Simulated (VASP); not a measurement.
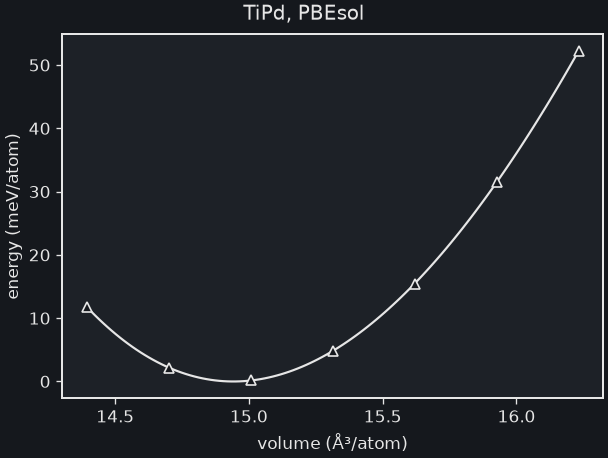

The plot gives the computed energy against volume for TiPd, space group P4/mmm (No. 123).

Cell as given: a = 2.815 Å, b = 2.815 Å, c = 3.866 Å, α = 90.00°, β = 90.00°, γ = 90.00°; 2 atoms.

Calculation (VASP 6.6.1): plane-wave DFT, no spin polarisation; energies at scaled volumes of the given cell, shape and fractions fixed, counted from the fit's minimum, third-order Birch-Murnaghan fit. Level: PBEsol.

k mesh 9×9×7; occupations Fermi–Dirac; smearing width 0.05 eV; potentials VASP PAW PBE potentials, recommended; wave cutoff 520 eV.

This calculation gives: equilibrium volume 14.94 Å³/atom and bulk modulus 175 GPa.

Now Pd is replaced by Al on all its sites, which gives TiAl in the same structure. Predict the effect.

The equilibrium volume rises from 14.94 to 15.80 Å³/atom (+5.8 %) and the bulk modulus falls from 175 to 120 GPa (−31 %).

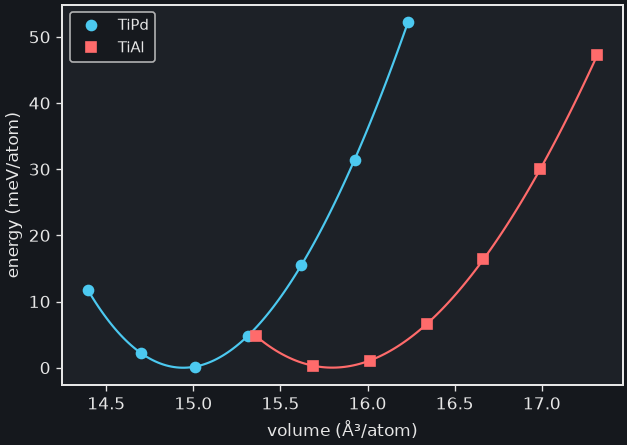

The two results together.

For both, limits of the calculation: the atomic fractions, and in a volume scan the shape, are frozen while scaling, which makes layered, chain and framework solids too stiff.

V0 and the bulk modulus come from third-order Birch–Murnaghan fits.

Wall times with 2 atoms in the input: PBEsol single point (2 runs), 27 to 36 s each; PBEsol equation of state (14 runs), 28 s to 4 min each. They ran on one MPI rank of AMD EPYC 7R13 (Zen 3) or AMD EPYC 7R43 (Zen 3). Launch command: `mpirun -np 1 vasp_std > vasp.out`. This isn't a like-for-like benchmark. The hosts were shared with other jobs.
